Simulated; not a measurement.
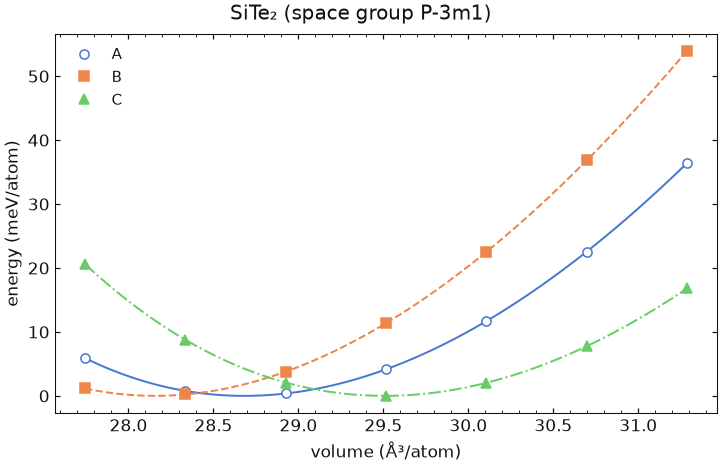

The picture above shows the energy against volume, with one curve for each functional, for SiTe₂ (space group P-3m1). The labels are replaced by letters. In alphabetical order the cases are: LDA; PBEsol; r2SCAN.

Computed with an electronic-structure code: plane-wave DFT, no spin polarisation; energies at scaled volumes of the given cell, shape and fractions fixed, counted from the fit's minimum, third-order Birch-Murnaghan fit. All runs: no spin polarisation.

| setting | value |
| --- | --- |
| k mesh | 8×8×4 |
| occupations | Fermi–Dirac |
| smearing width | 0.05 eV |
| potentials | built-in PAW |

Which letter stands for which functional?

Answer. A: PBEsol; B: LDA; C: r2SCAN.

Note: the atomic fractions, and in a volume scan the shape, are frozen while scaling, which makes layered, chain and framework solids too stiff.

Run times: 24 timed runs behind this (inputs of 3 atoms) needed 2.8 to 51 s of wall time each (median 3.6 s), on one thread of Intel Xeon at 2.3 GHz. The hosts were shared, so the times are rough. The program was a development build.
